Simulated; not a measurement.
Structure data:

```yaml
crystal:
  lattice:
    - [4.51529, 0.00000, 0.00000]
    - [-2.25765, 3.91036, 0.00000]
    - [0.00000, 0.00000, 23.39638]
  atoms:
    - { symbol: Ti, position: [0.00000, 0.00000, 0.32730] }
    - { symbol: Ti, position: [0.33333, 0.66667, 0.38138] }
    - { symbol: Ti, position: [0.66667, 0.33333, 0.38138] }
    - { symbol: Ti, position: [0.00000, 0.00000, 0.43959] }
    - { symbol: Ti, position: [0.33333, 0.66667, 0.50000] }
    - { symbol: Ti, position: [0.66667, 0.33333, 0.50000] }
    - { symbol: Ti, position: [0.00000, 0.00000, 0.56041] }
    - { symbol: Ti, position: [0.33333, 0.66667, 0.61862] }
    - { symbol: Ti, position: [0.66667, 0.33333, 0.61862] }
    - { symbol: Ti, position: [0.00000, 0.00000, 0.67270] }
```

What would you see if this were drawn?

The element is titanium. The cell holds ten atoms. Coordination numbers (contacts within bonding distance): Ti 7 to 14 (mean 10.4).

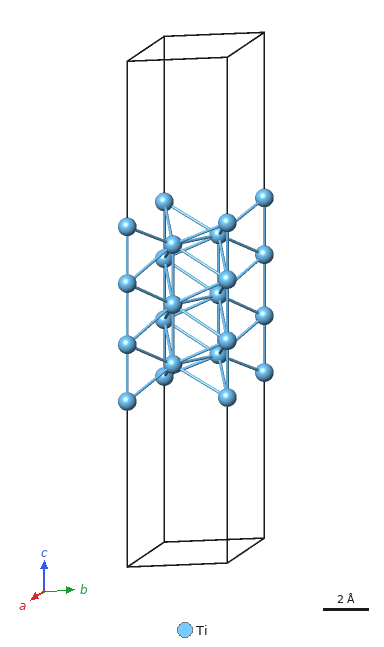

Structure drawing (ball-and-stick), viewed slightly off an axis. Thin lines show the simulation cell, with boundary atoms drawn in all their periodic places.

The structure comes from a structure based on an entry of the Materials Project, from which, or from its relaxed cell, a slab was cut. The atoms were relaxed in a fixed cell with the program, DFT PBEsol, scalar-relativistic, plane waves, PAW.

Timing: the PBEsol relaxation behind this (10 atoms in its input) took 2.4 min (wall time) on one thread (processor not recorded). Launch command: `dft run input.yaml --threads 1 --pin off --max-ram 3072MiB --backend cpu --events-out ev --progress --plain --runs-dir out`. The program was a development build.
